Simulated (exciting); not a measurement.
# LiF (Griceite) (Fm-3m) in exciting: a series of runs, part 2 of 3

exciting sodium.

### Step 3. Equation of state, PW91, 7.84 Å³/atom (volume scaled by 0.96)

File input.xml:

```xml
<input>
  <title>LiF</title>
  <structure speciespath="./" tshift="false">
    <crystal scale="5.3096236872">
      <basevect>0.000000000000 0.707106781189 0.707106781189</basevect>
      <basevect>0.707106781189 0.000000000000 0.707106781189</basevect>
      <basevect>0.707106781189 0.707106781189 0.000000000000</basevect>
    </crystal>
    <species speciesfile="F.xml" rmt="1.45">
      <atom coord="0.500000000000 0.500000000000 0.500000000000"/>
    </species>
    <species speciesfile="Li.xml" rmt="1.7">
      <atom coord="0.000000000000 0.000000000000 0.000000000000"/>
    </species>
  </structure>
  <groundstate do="fromscratch" ngridk="8 8 8" rgkmax="7.5" gmaxvr="14" lmaxapw="10" lmaxmat="10" lmaxvr="8" stype="Gaussian" swidth="0.00036749" nempty="10" ValenceRelativity="zora" epsengy="1e-05" epspot="1e-05" maxscl="60" outputlevel="low">
    <libxc exchange="XC_GGA_X_PW91" correlation="XC_GGA_C_PW91"/>
  </groundstate>
</input>
```

Potentials or basis: all-electron LAPW+lo, shipped species files, valence relativity zora.

Run with:

```sh
$ OMP_NUM_THREADS=1 exciting_smp
```

INFO.OUT:

```text
================================================================================
EXCITING SODIUM started
[... 10 lines left out ...]

 Lattice vectors (cartesian) :
      0.0000000000      3.7544709148      3.7544709148
      3.7544709148      0.0000000000      3.7544709148
      3.7544709148      3.7544709148      0.0000000000

 Reciprocal lattice vectors (cartesian) :
     -0.8367604184      0.8367604184      0.8367604184
      0.8367604184     -0.8367604184      0.8367604184
      0.8367604184      0.8367604184     -0.8367604184

 Unit cell volume                           :     105.8464333677
 Brillouin zone volume                      :       2.3434914673

 Species :    1 (F)
     parameters loaded from                 :    F.xml
     name                                   :    fluorine

     atomic positions (lattice) :
       1 :   0.50000000  0.50000000  0.50000000

 Species :    2 (Li)
     parameters loaded from                 :    Li.xml
     name                                   :    lithium

     atomic positions (lattice) :
       1 :   0.00000000  0.00000000  0.00000000

 Total number of atoms per unit cell        :       2

 Spin treatment                             :    spin-unpolarised

 Number of Bravais lattice symmetries       :      48
 Number of crystal symmetries               :      48

 k-point grid                               :       8    8    8
 Total number of k-points                   :      29
 k-point set is reduced with crystal symmetries

 R^MT_min * |G+k|_max (rgkmax)              :       7.50000000

 G-vector grid sizes                        :      24    24    24
 Total number of G-vectors                  :    4909

 Total nuclear charge                       :     -12.00000000
 Total electronic charge                    :      12.00000000

 Number of empty states                     :      10
 Total number of valence states             :      16

 Exchange-correlation type                  :     100
     libxc; exchange: Perdew & Wang 91; correlation: Perdew & Wang 91 (see libxc for references)

 Smearing scheme                            :    Gaussian
 Smearing width                             :       0.00036749

++++++++++++++++++++++++++++++++++++++++++++++++++++++++++++++++++++++++++++++++
+ Ending initialization                                                        +
++++++++++++++++++++++++++++++++++++++++++++++++++++++++++++++++++++++++++++++++

********************************************************************************
* Groundstate module started                                                   *
********************************************************************************
 Output level for this task is set to low

++++++++++++++++++++++++++++++++++++++++++++++++++++++++++++++++++++++++++++++++
[... 5 lines left out ...]
+ SCF iteration number :    1                                                  +
++++++++++++++++++++++++++++++++++++++++++++++++++++++++++++++++++++++++++++++++
 Total energy                               :      -109.93335890
 _______________________________________________________________
 Fermi energy                               :         0.08827065
 DOS at Fermi energy (states/Ha/cell)       :         0.00000000
 Electron charge: Core leakage              :         0.00000006

 Estimated fundamental gap                  :         0.40254358
        valence-band maximum at    1      0.0000  0.0000  0.0000
     conduction-band minimum at    1      0.0000  0.0000  0.0000
[... 350 lines left out ...]
 Estimated fundamental gap                  :         0.34899049
        valence-band maximum at    1      0.0000  0.0000  0.0000
     conduction-band minimum at    1      0.0000  0.0000  0.0000

 RMS change in effective potential (target) :  0.119848E-05  ( 0.100000E-04)
 Absolute change in total energy   (target) :  0.106884E-05  ( 0.100000E-04)
 Charge distance                   (target) :  0.198387E-07  ( 0.100000E-04)

++++++++++++++++++++++++++++++++++++++++++++++++++++++++++++++++++++++++++++++++
| Convergency criteria checked for the last 2 iterations                       +
| Convergence targets achieved. Performing final SCF iteration                 +
++++++++++++++++++++++++++++++++++++++++++++++++++++++++++++++++++++++++++++++++
 Total energy                               :      -107.63096394
 _______________________________________________________________
 Fermi energy                               :         0.14575100
 DOS at Fermi energy (states/Ha/cell)       :         0.00000000
 Electron charge: Core leakage              :         0.00000006

 Estimated fundamental gap                  :         0.34899052
        valence-band maximum at    1      0.0000  0.0000  0.0000
     conduction-band minimum at    1      0.0000  0.0000  0.0000

++++++++++++++++++++++++++++++++++++++++++++++++++++++++++++++++++++++++++++++++
[... 12 lines left out ...]
| EXCITING SODIUM stopped                                                      =
================================================================================
```

EVALCORE.OUT:

```text
Species :    1 (F), atom :    1
 n =  1, l =  0, k =  1 :   -23.96677879

Species :    2 (Li), atom :    1
```

WARNINGS.OUT:

```text
Inversion symmetry is present. Consider using input%groundstate%solver%type = "inversionsymmetry"
```

Run time: 58 s. Hardware: 1 thread of Arm Neoverse V1, shared host; peak memory 0.12 GiB.

What came out:

| Item | Value |
| --- | --- |
| Free energy | -2928.7877 eV |
| Band gap on the k mesh | 9.50 eV, direct |

### Step 4. Equation of state, PW91, 8.50 Å³/atom (volume scaled by 1.04)

input.xml, as its differences from that of step 3:

```diff
@@ -3,6 +3,6 @@
   <structure speciespath="./" tshift="false">
-    <crystal scale="5.3096236872">
-      <basevect>0.000000000000 0.707106781189 0.707106781189</basevect>
-      <basevect>0.707106781189 0.000000000000 0.707106781189</basevect>
-      <basevect>0.707106781189 0.707106781189 0.000000000000</basevect>
+    <crystal scale="5.4531960424">
+      <basevect>0.000000000000 0.707106781191 0.707106781191</basevect>
+      <basevect>0.707106781191 0.000000000000 0.707106781191</basevect>
+      <basevect>0.707106781191 0.707106781191 0.000000000000</basevect>
     </crystal>
```

Run with:

```sh
$ OMP_NUM_THREADS=1 exciting_smp
```

Wall time 82 s (1 thread of Arm Neoverse V1, shared host); peak memory 0.12 GiB.

Results (log left out):

- Free energy: -2928.8025 eV
- Band gap on the k mesh: 8.79 eV, direct

### Step 5. Equation of state, PW91, 8.66 Å³/atom (volume scaled by 1.06)

input.xml, as its differences from that of step 4:

```diff
@@ -3,6 +3,6 @@
   <structure speciespath="./" tshift="false">
-    <crystal scale="5.4531960424">
-      <basevect>0.000000000000 0.707106781191 0.707106781191</basevect>
-      <basevect>0.707106781191 0.000000000000 0.707106781191</basevect>
-      <basevect>0.707106781191 0.707106781191 0.000000000000</basevect>
+    <crystal scale="5.4879307118">
+      <basevect>0.000000000000 0.707106781183 0.707106781183</basevect>
+      <basevect>0.707106781183 0.000000000000 0.707106781183</basevect>
+      <basevect>0.707106781183 0.707106781183 0.000000000000</basevect>
     </crystal>
```

Run with:

```sh
$ OMP_NUM_THREADS=1 exciting_smp
```

Wall time 98 s (1 thread of Arm Neoverse V1, shared host); peak memory 0.12 GiB.

Results (log left out):

| Item | Value |
| --- | --- |
| Free energy | -2928.7993 eV |
| Band gap on the k mesh | 8.62 eV, direct |

### Step 6. Optical spectrum, LDA

File run_exciting.py:

```python
import subprocess
import xml.etree.ElementTree as ET
from ase.io import read
from ase.units import Bohr

atoms = read("LiF.cif")
import spglib
from ase import Atoms
cell, positions, numbers = spglib.find_primitive((atoms.cell[:], atoms.get_scaled_positions(), atoms.numbers), symprec=1e-5)
atoms = Atoms(numbers, cell=cell, scaled_positions=positions, pbc=True)
rmt = {'F': 1.45, 'Li': 1.7}  # bohr
tasks = """
<groundstate do="fromscratch" ngridk="9 9 9" rgkmax="6.5" gmaxvr="14" lmaxapw="10" lmaxmat="10" lmaxvr="8" xctype="LDA_PW" stype="Methfessel-Paxton 1" swidth="0.00036749" nempty="28" ValenceRelativity="zora" epsengy="1e-05" epspot="1e-05" maxscl="60" outputlevel="normal" vkloff="0.5 0.5 0.5"/>
<properties>
  <momentummatrix/>
  <dielmat intraband="false" scissor="0.018375" wmax="0.8" wgrid="200" swidth="0.02" tevout="true">
    <epscomp>1 1</epscomp>
    <epscomp>2 2</epscomp>
    <epscomp>3 3</epscomp>
  </dielmat>
</properties>
"""

root = ET.Element("input")
ET.SubElement(root, "title").text = "LiF"
structure = ET.SubElement(root, "structure", speciespath="./", tshift="false")
crystal = ET.SubElement(structure, "crystal", scale="1.0")
for vector in atoms.cell / Bohr:
    ET.SubElement(crystal, "basevect").text = " ".join(f"{x:.12f}" for x in vector)
symbols = atoms.get_chemical_symbols()
for element in dict.fromkeys(symbols):
    species = ET.SubElement(structure, "species", speciesfile=element + ".xml", rmt=str(rmt[element]))
    for symbol, position in zip(symbols, atoms.get_scaled_positions(wrap=False)):
        if symbol == element:
            ET.SubElement(species, "atom", coord=" ".join(f"{x:.12f}" for x in position))
root.extend(ET.fromstring("<tasks>" + tasks + "</tasks>"))
ET.indent(root)
ET.ElementTree(root).write("input.xml")
subprocess.run(["exciting_smp"], check=True)
```

File LiF.cif:

```cif
data_LiF
_cell_length_a 4.02800000
_cell_length_b 4.02800000
_cell_length_c 4.02800000
_cell_angle_alpha 90.00000000
_cell_angle_beta 90.00000000
_cell_angle_gamma 90.00000000
_space_group_name_H-M_alt 'Fm-3m'
_space_group_name_Hall '-F 4 2 3'
_space_group_IT_number 225
loop_
_space_group_symop_operation_xyz
'x,y,z'
'-x,-y,-z'
'-y,x,z'
'y,-x,-z'
'-x,-y,z'
'x,y,-z'
'y,-x,z'
'-y,x,-z'
'x,-y,-z'
'-x,y,z'
'-y,-x,-z'
'y,x,z'
'-x,y,-z'
'x,-y,z'
'y,x,-z'
'-y,-x,z'
'z,x,y'
'-z,-x,-y'
'z,-y,x'
'-z,y,-x'
'z,-x,-y'
'-z,x,y'
'z,y,-x'
'-z,-y,x'
'-z,x,-y'
'z,-x,y'
'-z,-y,-x'
'z,y,x'
'-z,-x,y'
'z,x,-y'
'-z,y,x'
'z,-y,-x'
'y,z,x'
'-y,-z,-x'
'x,z,-y'
'-x,-z,y'
'-y,z,-x'
'y,-z,x'
'-x,z,y'
'x,-z,-y'
'-y,-z,x'
'y,z,-x'
'-x,-z,-y'
'x,z,y'
'y,-z,-x'
'-y,z,x'
'x,-z,y'
'-x,z,-y'
'x,y+1/2,z+1/2'
'-x,-y+1/2,-z+1/2'
'-y,x+1/2,z+1/2'
'y,-x+1/2,-z+1/2'
[... 63 lines left out ...]
'-z+1/2,y,-x+1/2'
'z+1/2,-x,-y+1/2'
'-z+1/2,x,y+1/2'
'z+1/2,y,-x+1/2'
'-z+1/2,-y,x+1/2'
'-z+1/2,x,-y+1/2'
'z+1/2,-x,y+1/2'
'-z+1/2,-y,-x+1/2'
'z+1/2,y,x+1/2'
'-z+1/2,-x,y+1/2'
'z+1/2,x,-y+1/2'
'-z+1/2,y,x+1/2'
'z+1/2,-y,-x+1/2'
'y+1/2,z,x+1/2'
'-y+1/2,-z,-x+1/2'
'x+1/2,z,-y+1/2'
'-x+1/2,-z,y+1/2'
'-y+1/2,z,-x+1/2'
'y+1/2,-z,x+1/2'
'-x+1/2,z,y+1/2'
'x+1/2,-z,-y+1/2'
'-y+1/2,-z,x+1/2'
'y+1/2,z,-x+1/2'
'-x+1/2,-z,-y+1/2'
'x+1/2,z,y+1/2'
'y+1/2,-z,-x+1/2'
'-y+1/2,z,x+1/2'
'x+1/2,-z,y+1/2'
'-x+1/2,z,-y+1/2'
'x+1/2,y+1/2,z'
'-x+1/2,-y+1/2,-z'
'-y+1/2,x+1/2,z'
'y+1/2,-x+1/2,-z'
'-x+1/2,-y+1/2,z'
'x+1/2,y+1/2,-z'
'y+1/2,-x+1/2,z'
'-y+1/2,x+1/2,-z'
'x+1/2,-y+1/2,-z'
'-x+1/2,y+1/2,z'
'-y+1/2,-x+1/2,-z'
'y+1/2,x+1/2,z'
'-x+1/2,y+1/2,-z'
'x+1/2,-y+1/2,z'
'y+1/2,x+1/2,-z'
'-y+1/2,-x+1/2,z'
'z+1/2,x+1/2,y'
'-z+1/2,-x+1/2,-y'
'z+1/2,-y+1/2,x'
'-z+1/2,y+1/2,-x'
'z+1/2,-x+1/2,-y'
'-z+1/2,x+1/2,y'
'z+1/2,y+1/2,-x'
'-z+1/2,-y+1/2,x'
'-z+1/2,x+1/2,-y'
'z+1/2,-x+1/2,y'
'-z+1/2,-y+1/2,-x'
'z+1/2,y+1/2,x'
'-z+1/2,-x+1/2,y'
'z+1/2,x+1/2,-y'
'-z+1/2,y+1/2,x'
'z+1/2,-y+1/2,-x'
'y+1/2,z+1/2,x'
'-y+1/2,-z+1/2,-x'
'x+1/2,z+1/2,-y'
'-x+1/2,-z+1/2,y'
'-y+1/2,z+1/2,-x'
'y+1/2,-z+1/2,x'
'-x+1/2,z+1/2,y'
'x+1/2,-z+1/2,-y'
'-y+1/2,-z+1/2,x'
'y+1/2,z+1/2,-x'
'-x+1/2,-z+1/2,-y'
'x+1/2,z+1/2,y'
'y+1/2,-z+1/2,-x'
'-y+1/2,z+1/2,x'
'x+1/2,-z+1/2,y'
'-x+1/2,z+1/2,-y'
loop_
_atom_site_label
_atom_site_type_symbol
_atom_site_symmetry_multiplicity
_atom_site_Wyckoff_symbol
_atom_site_fract_x
_atom_site_fract_y
_atom_site_fract_z
_atom_site_occupancy
F1 F 4 b 0.5000000000 0.0000000000 0.0000000000 1
Li1 Li 4 a 0.0000000000 0.0000000000 0.0000000000 1
```

Potentials or basis: all-electron LAPW+lo, shipped species files, valence relativity zora.

Run with:

```sh
$ OMP_NUM_THREADS=1 python run_exciting.py
```

The log of the run:

```text
================================================================================
EXCITING SODIUM started
[... 10 lines left out ...]

 Lattice vectors (cartesian) :
      0.0000000000      3.8059084174      3.8059084174
      3.8059084174      0.0000000000      3.8059084174
      3.8059084174      3.8059084174      0.0000000000

 Reciprocal lattice vectors (cartesian) :
     -0.8254514584      0.8254514584      0.8254514584
      0.8254514584     -0.8254514584      0.8254514584
      0.8254514584      0.8254514584     -0.8254514584

 Unit cell volume                           :     110.2567016334
 Brillouin zone volume                      :       2.2497518044

 Species :    1 (F)
     parameters loaded from                 :    F.xml
[... 88 lines left out ...]
 Kinetic energy                             :       105.88520190
 Coulomb energy                             :      -202.75665190
 Exchange energy                            :       -10.98689265
 Correlation energy                         :        -0.84000267
[... 334 lines left out ...]
 RMS change in effective potential (target) :  0.129828E-08  ( 0.100000E-04)
 Absolute change in total energy   (target) :  0.610770E-07  ( 0.100000E-04)
 Charge distance                   (target) :  0.138949E-08  ( 0.100000E-04)

++++++++++++++++++++++++++++++++++++++++++++++++++++++++++++++++++++++++++++++++
| Convergency criteria checked for the last 2 iterations                       +
| Convergence targets achieved. Performing final SCF iteration                 +
++++++++++++++++++++++++++++++++++++++++++++++++++++++++++++++++++++++++++++++++
 Total energy                               :      -106.90492140
 _______________________________________________________________
 Fermi energy                               :         0.11126200
 Kinetic energy                             :       106.43215707
 Coulomb energy                             :      -201.68131320
 Exchange energy                            :       -10.82220377
 Correlation energy                         :        -0.83356149
[... 14 lines left out ...]
 Estimated fundamental gap                  :         0.32821158
        valence-band maximum at    2      0.1667  0.0556  0.0556
     conduction-band minimum at    1      0.0556  0.0556  0.0556

++++++++++++++++++++++++++++++++++++++++++++++++++++++++++++++++++++++++++++++++
[... 12 lines left out ...]
| EXCITING SODIUM stopped                                                      =
================================================================================
```

input.xml:

```text
<input>
  <title>LiF</title>
  <structure speciespath="./" tshift="false">
    <crystal scale="1.0">
      <basevect>0.000000000000 3.805908417436 3.805908417436</basevect>
      <basevect>3.805908417436 0.000000000000 3.805908417436</basevect>
      <basevect>3.805908417436 3.805908417436 0.000000000000</basevect>
    </crystal>
    <species speciesfile="F.xml" rmt="1.45">
      <atom coord="0.500000000000 0.500000000000 0.500000000000" />
    </species>
    <species speciesfile="Li.xml" rmt="1.7">
      <atom coord="0.000000000000 0.000000000000 -0.000000000000" />
    </species>
  </structure>
  <groundstate do="fromscratch" ngridk="9 9 9" rgkmax="6.5" gmaxvr="14" lmaxapw="10" lmaxmat="10" lmaxvr="8" xctype="LDA_PW" stype="Methfessel-Paxton 1" swidth="0.00036749" nempty="28" ValenceRelativity="zora" epsengy="1e-05" epspot="1e-05" maxscl="60" outputlevel="normal" vkloff="0.5 0.5 0.5" />
  <properties>
    <momentummatrix />
    <dielmat intraband="false" scissor="0.018375" wmax="0.8" wgrid="200" swidth="0.02" tevout="true">
      <epscomp>1 1</epscomp>
      <epscomp>2 2</epscomp>
      <epscomp>3 3</epscomp>
    </dielmat>
  </properties>
</input>
```

Run time: 41 s. Hardware: 1 thread of Arm Neoverse V2, shared host; peak memory 0.25 GiB.

Results:

```yaml
Free_energy: -2909.0311 eV
All_electrons_inside_the_program's_atomic_spheres: F 7.82; Li 2.14 (radii F 1.45, Li 1.7 bohr)
```

Dielectric function (mean over the directions given):
```csv
energy (eV),real part,imaginary part
0.33,2.09,0.00
0.98,2.10,0.00
1.63,2.10,0.01
2.29,2.12,0.01
2.94,2.13,0.02
3.70,2.16,0.02
4.35,2.19,0.03
5.01,2.23,0.04
5.66,2.27,0.04
6.31,2.33,0.06
7.08,2.42,0.08
7.73,2.53,0.11
8.38,2.68,0.17
9.03,2.89,0.30
9.69,3.09,0.61
10.45,3.15,1.12
11.10,2.93,1.74
11.76,2.27,1.97
12.41,1.75,1.76
13.06,1.53,1.52
13.82,1.45,1.21
14.48,1.49,1.01
15.13,1.66,0.86
15.78,1.96,0.90
16.44,2.13,1.21
17.20,1.87,1.71
17.85,1.56,1.46
18.50,1.87,1.48
19.16,1.95,2.08
19.92,1.05,2.58
```

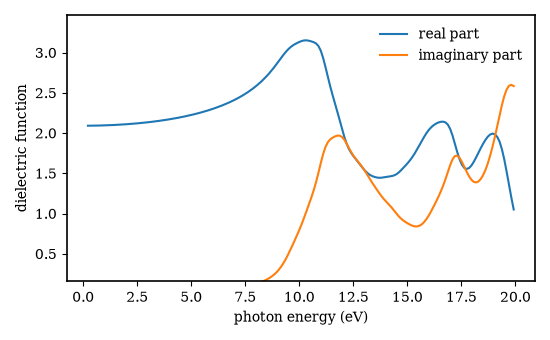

The dielectric function.

Caveat: the scissor shift is a trial value, not fitted to this crystal; spectra need much finer meshes, so this one isn't converged; independent-particle spectra lack excitons.

(Continued in part 3 of 3.)
